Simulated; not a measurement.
Take the following structure.

```cif
data_structure
_symmetry_space_group_name_H-M 'I 4/m'
_symmetry_Int_Tables_number 87
_cell_length_a 6.8654
_cell_length_b 6.8654
_cell_length_c 4.2638
_cell_angle_alpha 90.000
_cell_angle_beta 90.000
_cell_angle_gamma 90.000
_cell_volume 200.97
loop_
_atom_site_label
_atom_site_type_symbol
_atom_site_symmetry_multiplicity
_atom_site_Wyckoff_symbol
_atom_site_fract_x
_atom_site_fract_y
_atom_site_fract_z
_atom_site_occupancy
Ta1 Ta 8 h 0.60561 0.21706 0.50000 1
N1 N 2 a 0.00000 0.00000 0.00000 1
N2 N 8 h 0.30852 0.09170 0.50000 1
```

### What does this file describe?

It has the composition Ta₄N₅. Space group I4/m (No. 87), lattice body-centred tetragonal. The cell has 18 atoms, namely 8 Ta, 10 N. Within bonding distance, the neighbour counts come to Ta 10 and N 4 to 5 (mean 4.8). Some metal-metal contacts may not be counted.

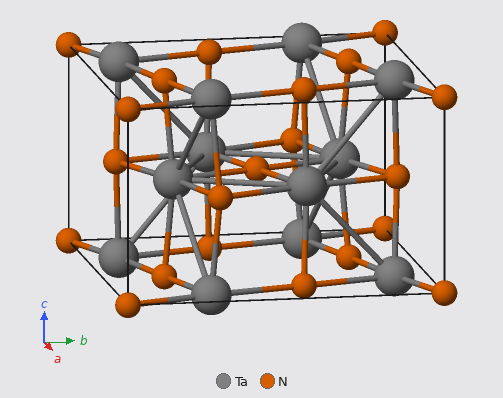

A ball-and-stick rendering, viewed slightly off an axis. Lines trace the edges of the conventional unit cell. Colours: tantalum grey, nitrogen orange.

Provenance: a structure listed in the Materials Project. Earlier steps of the study, as a rule a relaxation of our own, may have changed the cell and positions, so they can lie some per cent off the listed ones. It was the input of a calculation with the program.

The r2SCAN single point behind this (9 atoms in its input) took 99 s of wall time on 2 threads of AMD EPYC 9R45 (Zen 5), with a peak memory of 2.2 GiB. Command: `dft run input.yaml --threads 2 --pin off --max-ram 5120MiB --backend cpu --events-out ev --progress --plain --runs-dir out`. The host was shared, so the time is rough. The program was a development build.
